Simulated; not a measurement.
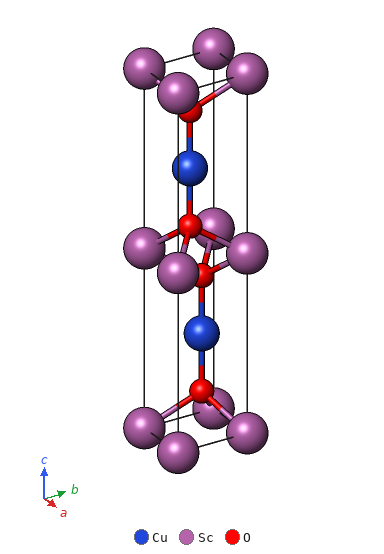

The image is a ball-and-stick drawing of a crystal, viewed slightly off an axis. Thin lines show the conventional unit cell, with boundary atoms drawn in all their periodic places. Cell: a = 3.26 Å, b = 3.26 Å, c = 11.56 Å, α = 90.00°, β = 90.00°, γ = 120.00°.

Shown is a measured structure from the Crystallography Open Database, scaled to 104.6 % of the listed volume, as it stood before any relaxation. A calculation with the program used it as input.

> What structure is drawn here?

The structure is one of ScCuO2. The atoms follow space group P6_3/mmc (No. 194); the Bravais lattice is primitive hexagonal. It belongs to the family called delafossite (2H) type. Atoms per cell: 8 (2 Sc, 2 Cu, 4 O). The coordination shell of Cu holds two O in a linear arrangement at about 1.9 Å. Each Sc atom is coordinated by six O in a distorted octahedral arrangement at about 2.1 Å. O bonds to three Sc and one Cu in a distorted tetrahedral arrangement (about 2.1 Å to Sc, 1.9 Å to Cu). The bonds build a three-dimensional framework.

The numbers come from DFT, PAW plane waves, PBE, using wavefunction cutoff 420 eV, k-points about 0.24 Å⁻¹ apart, Gaussian smearing of 0.012 eV, no spin polarisation.

> Predict the gap.

A semiconductor at this level, with a gap of 2.35 eV on the k-mesh.

> Give the Bader charge of each element.

Sc +2.04 e; Cu +0.55 e; O -1.29 e.

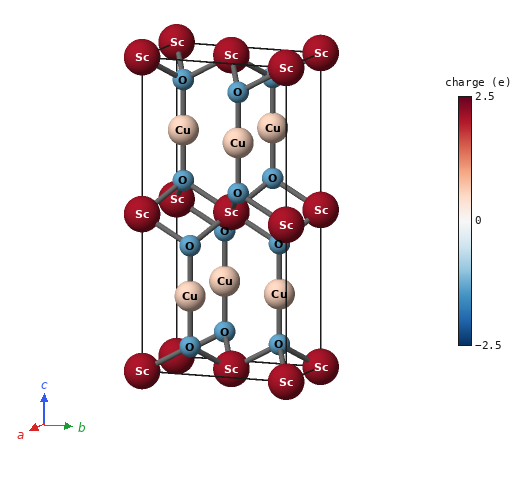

The atoms coloured by those charges. The run's cell of 16 atoms is drawn in a reduced setting, so axes and origin can differ from the first picture.

> Does this geometry sit at a stationary point of the energy?

No. The largest force is 0.02 eV/Å. The pressure is -3.4 GPa, so the cell would contract. The stress isn't hydrostatic: its largest component is 4.9 GPa in size.

Run time: the run behind this (16 atoms in its input) needed 2.5 min of wall time on one thread (processor not recorded). The program was a development build.
